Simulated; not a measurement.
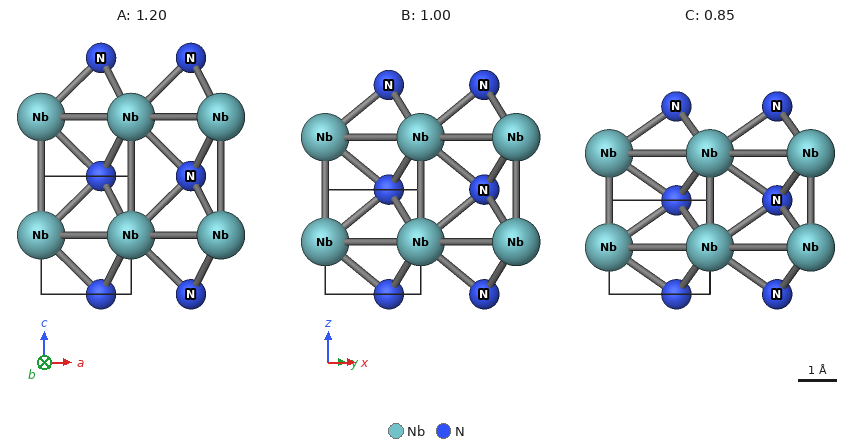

Energy scan for solid NbN (P-6m2), in which the ratio of the cell's length along z to its lengths across, counted as 1 for the reference, is changed at fixed volume (a c/a path), with the atoms kept at their fractional coordinates. x, y and z are the Cartesian axes of the input. Style: ball-and-stick. Shown: the cell of the calculation, repeated 2 × 3 × 2 with one cell outlined, along the b axis.

Method: DFT PBEsol, scalar-relativistic, plane waves, PAW. (plane-wave cutoff 420 eV; k-point mesh 21 × 21 × 18; occupations gaussian; smearing width 0.15 eV; no spin polarisation). Energies (free energies at the smearing named) are counted from the cell as listed in its source, which wasn't relaxed.

Order these geometries by energy, lowest first.

Answer. Lowest first: B (the relative ratio 1.00, 0 meV/atom), A (the relative ratio 1.20, 313 meV/atom), C (the relative ratio 0.85, 511 meV/atom). Over the whole scan: the lowest computed point lies at the relative ratio 1.05 (−3 meV/atom). The unrelaxed reference is under a pressure of 8.0 GPa. The distortion keeps the space group P-6m2. At the relative ratio 1.20 the cell of the drawing goes a 2.940 → 2.767 Å, b 2.940 → 2.767 Å, c 2.790 → 3.151 Å.

Cost: 7 of the runs behind this (PBEsol single point; inputs of 2 atoms) took 10 to 15 s of wall time each (median 11 s), on one thread (processor not recorded). The program was a development build.
